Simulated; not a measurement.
## Single-point calculation of NbN (part 1 of 2)

The run: single-point calculation of NbN (slab, 16 atoms in the cell). Method and program: DFT PBEsol, scalar-relativistic, plane waves, PAW, no spin polarisation.

The structure derives from an entry of the Crystallography Open Database. It belongs to a series of runs on one base structure; here: (1 1 0) slab cut from the bulk. Figures and captions count atoms from 1; the log counts them from 0 in places.

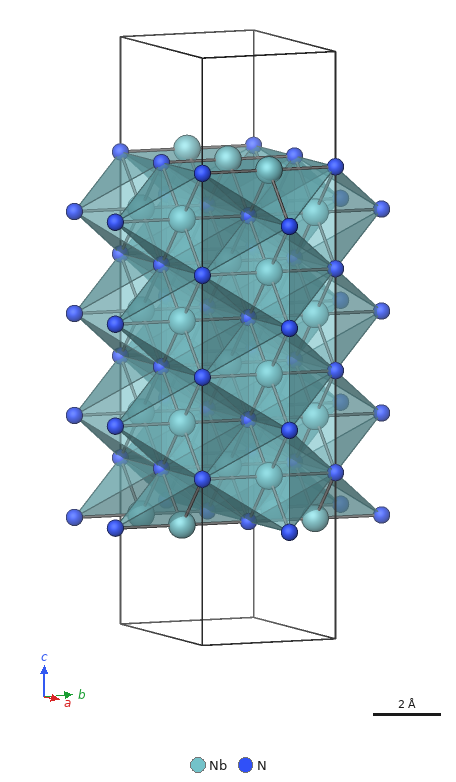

*The input geometry (polyhedral view of the 2 × 1 repeat of the cell, with the vacuum cut short, seen slightly off an axis; polyhedra are completed across the faces of the cell). An atom can appear more than once, as a periodic image.*

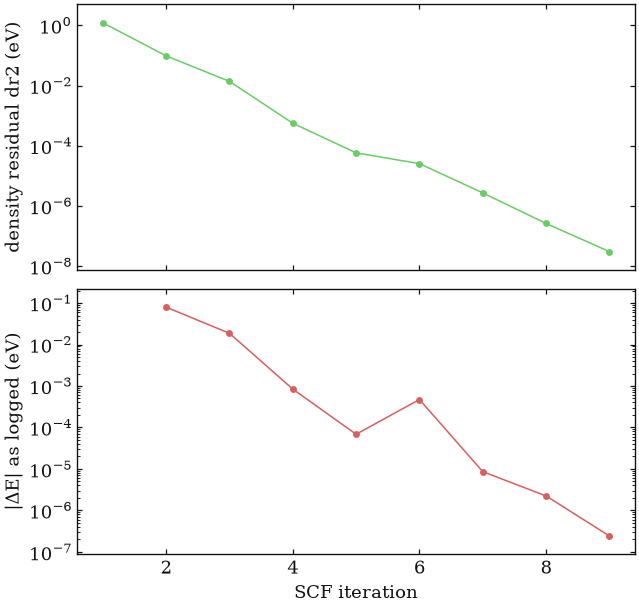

*Convergence of the self-consistent field: density residual dr2 and size of the energy change against the SCF iteration.*

The residual falls at every step.

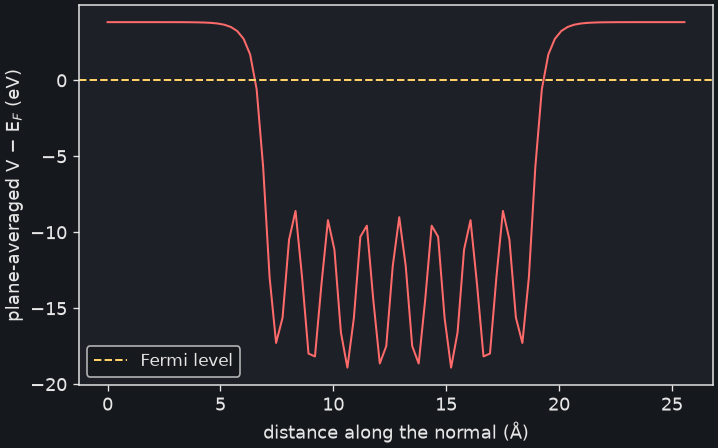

*Plane average of the electrostatic potential energy of an electron across the cell, from the Fermi level.*

The vacuum level lies 3.82 eV above the Fermi level.

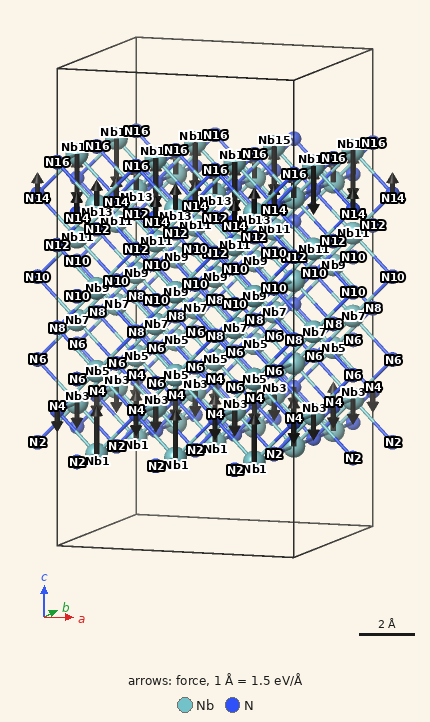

*Forces on the atoms as black arrows (ball-and-stick view of the 3 × 2 repeat of the cell, with the vacuum cut short, seen slightly off an axis; bonded neighbours outside the cell are drawn too; atoms are numbered from 1 in the order of the input); the smallest are left out.*

The largest act on Nb1, Nb15 (2.76 eV/Å); Nb3, Nb13 (1.47 eV/Å); N4, N14 (1.23 eV/Å). The geometry is not a stationary point of this energy.

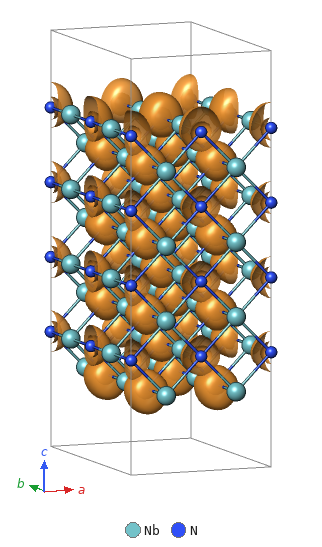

*Isosurface of the electron localisation function at 0.7 (orange), seen slightly off an axis. Only the valence region is drawn (cores and ρ < 0.01 e/Å³ removed). Sticks mark near contacts.*

Profiles from the grid: Nb–N (2.19 Å): the ELF peaks at about 0.80 in the valence shell of N, 0.7 Å from its nucleus, and drops to about 0.15 between the two atoms; a polar contact without a shared pair, in a metal. The fields are those of the smooth PAW valence density.

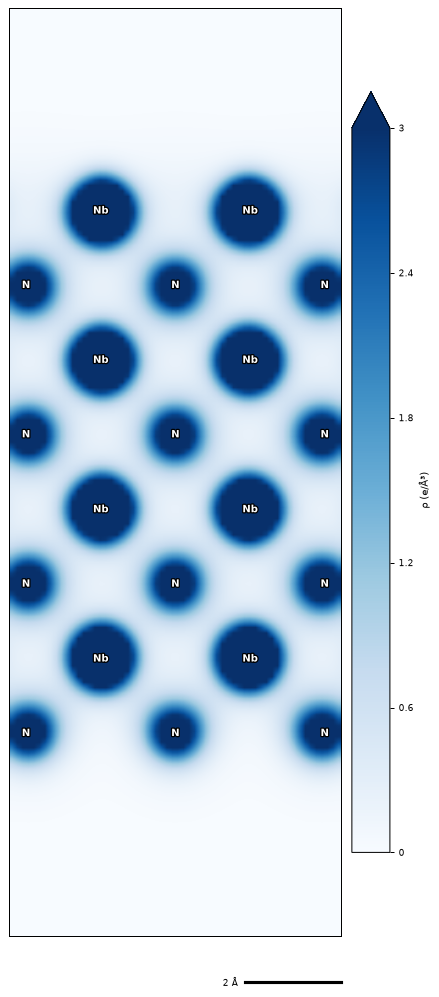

*Valence charge density (pseudo) on the (010) plane of the calculation cell, a cut from vacuum to vacuum.*

The section cuts through N and Nb sites. Nb–N (2.19 Å): the density is about 0.6 e/Å³ at the midpoint. The density dies away to nearly zero in the vacuum.

The input and output of the run follow.

Input:
```yaml
crystal:
  lattice:
    - [3.0974787948, 0.0, 0.0]
    - [0.0, 4.3804965207, 0.0]
    - [0.0, 0.0, 25.8411757817]
  atoms:
    - { symbol: Nb, position: [0.5, 0.0, 0.2902344717] }
    - { symbol: "N", position: [0.5, 0.5, 0.2902344717] }
    - { symbol: Nb, position: [0.0, 0.5, 0.3501674798] }
    - { symbol: "N", position: [0.0, 0.0, 0.3501674798] }
    - { symbol: Nb, position: [0.5, 0.0, 0.4101004879] }
    - { symbol: "N", position: [0.5, 0.5, 0.4101004879] }
    - { symbol: Nb, position: [0.0, 0.5, 0.470033496] }
    - { symbol: "N", position: [0.0, 0.0, 0.470033496] }
    - { symbol: Nb, position: [0.5, 0.0, 0.529966504] }
    - { symbol: "N", position: [0.5, 0.5, 0.529966504] }
    - { symbol: Nb, position: [0.0, 0.5, 0.5898995121] }
    - { symbol: "N", position: [0.0, 0.0, 0.5898995121] }
    - { symbol: Nb, position: [0.5, 0.0, 0.6498325202] }
    - { symbol: "N", position: [0.5, 0.5, 0.6498325202] }
    - { symbol: Nb, position: [0.0, 0.5, 0.7097655283] }
    - { symbol: "N", position: [0.0, 0.0, 0.7097655283] }
basis:
  ecutwfc: 420
kpoints:
  mp_grid: { grid: [11, 8, 1] }
hamiltonian:
  xc: pbesol
scf:
  occupations: { method: gaussian, width: 0.1 }
output:
  forces: true
  stress: true
  eigenvalues: true
  write_density: true
  write_potential: true
  elf: true
  volumetric_format: npy
efield:
  axis: 3
  dipole_correction: true
  ramp_width: 0.04
```

Launched with:
```bash
dft run input.yaml --threads 2 --pin off --max-ram 5120MiB --backend cpu --events-out ev --progress --plain --runs-dir out
```

Log:
```
Engine: dft, aarch64-unknown-linux-gnu
Pseudopotentials: kind: paw
Pseudopotential: Nb, paw, valence charge 13, recommended cutoff 420 eV (normal), Nb.paw
Pseudopotential: N, paw, valence charge 5, recommended cutoff 420 eV (normal), N.paw
Functional definition: PBEsol
  exchange = pbesol_x
  correlation = pbesol_c
Crystal: 16 atoms, lattice volume = 350.626 Å³
Basis set: ecut = 420 eV, 6823 PW (Γ), exchange–correlation on 48×60×360 points (8 copies of the dense FFT grid, shifted against one another)
Bands: 88, of which v1, the nominal top of the filled ones, is band 72 counted from 1 (71 counted from 0)
Symmetry: 4 space group operations
k-points: 30 of 88
Non-local potential: Nb, projectors of the file, l = 0: 3, l = 1: 2, l = 2: 2, l = 3: 1
Non-local potential: N, projectors of the file, l = 0: 2, l = 1: 2, l = 2: 1
PAW form: soft (Blöchl's): semilocal exchange-correlation on the pseudo side does not see the compensation charge
PAW frozen core: Nb, regenerated for the run's functional, and the local potential with it (the file was generated under x = pbe(κ = 0.804, μ = 0.2195149727645171), c = pbe(β = 0.06672455060314922))
PAW frozen core: N, regenerated for the run's functional, and the local potential with it (the file was generated under x = pbe(κ = 0.804, μ = 0.2195149727645171), c = pbe(β = 0.06672455060314922))
PAW one-centre angular grid: Nb, 590 points (default); XC on 64 Gauss nodes
PAW one-centre angular grid: N, 110 points (default); XC on 64 Gauss nodes
Initial density: superposition of atomic densities (neutral atoms: chi_scale 0, normalization atom), corrected by the library's trained network
Initial wavefunctions: pseudopotential atomic-orbital guess
Functional: x = pbesol(κ = 0.804, μ = 0.12345679012345678), c = pbesol(β = 0.046)
```

Time and hardware: the PBEsol single point behind this (16 atoms in its input) took 79 s of wall time on 2 threads of Arm Neoverse V2, with a peak memory of 1 GiB. The host was shared with other jobs. The program was a development build.
